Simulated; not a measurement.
System: CdSnAs2.

```yaml
crystal:
  lattice:
    - [6.14609, 0.00000, 0.00000]
    - [0.00000, 6.14609, 0.00000]
    - [0.00000, 0.00000, 12.04233]
  atoms:
    - { symbol: Sn, position: [0.00000, 0.00000, 0.50000] }
    - { symbol: Sn, position: [0.50000, 0.50000, 0.00000] }
    - { symbol: Sn, position: [0.50000, 0.00000, 0.25000] }
    - { symbol: Sn, position: [0.00000, 0.50000, 0.75000] }
    - { symbol: Cd, position: [0.00000, 0.50000, 0.25000] }
    - { symbol: Cd, position: [0.50000, 0.00000, 0.75000] }
    - { symbol: Cd, position: [0.00000, 0.00000, 0.00000] }
    - { symbol: Cd, position: [0.50000, 0.50000, 0.50000] }
    - { symbol: As, position: [0.25464, 0.75000, 0.12500] }
    - { symbol: As, position: [0.75464, 0.25000, 0.62500] }
    - { symbol: As, position: [0.25000, 0.25464, 0.87500] }
    - { symbol: As, position: [0.75000, 0.75464, 0.37500] }
    - { symbol: As, position: [0.74536, 0.25000, 0.12500] }
    - { symbol: As, position: [0.24536, 0.75000, 0.62500] }
    - { symbol: As, position: [0.25000, 0.24536, 0.37500] }
    - { symbol: As, position: [0.75000, 0.74536, 0.87500] }
```

Space group I-42d; a cell that goes back to a database of computed crystals (as listed there, or changed since), not necessarily the ambient phase.

Level of theory: Kohn-Sham DFT of a periodic cell, PBEsol, built-in PAW.

> What will maps of the valence pseudo-density and electron localisation function show?

Sn–As (2.63 Å): ρ at the midpoint is about 0.44 e/Å³; the ELF peaks at about 0.75 in the valence shell of As, 1.1 Å from its nucleus, and is about 0.65 at the midpoint.
Cd–As (2.66 Å): ρ at the midpoint is about 0.37 e/Å³; the ELF is about 0.40 at the midpoint and 0.20 at its lowest between the atoms.

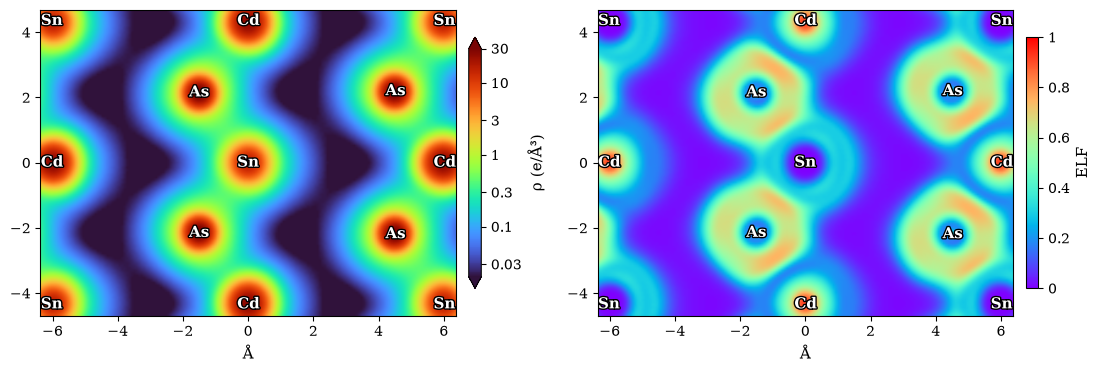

Computed valence pseudo-density and electron localisation function on the (11̄0) plane of the conventional cell, in this order. 

In a PAW calculation such maps are meaningful between the atoms, not at the nuclei.

The PBEsol single point behind this (8 atoms in its input) took 10 s of wall time on 4 threads of Intel Xeon Platinum 8488C (Sapphire Rapids), with a peak memory of 0.99 GiB. Command: `dft run input.yaml --threads 4 --pin off --max-ram 11264MiB --backend cpu --events-out ev --progress --plain --runs-dir out`. The host was shared with other jobs. The program was a development build.
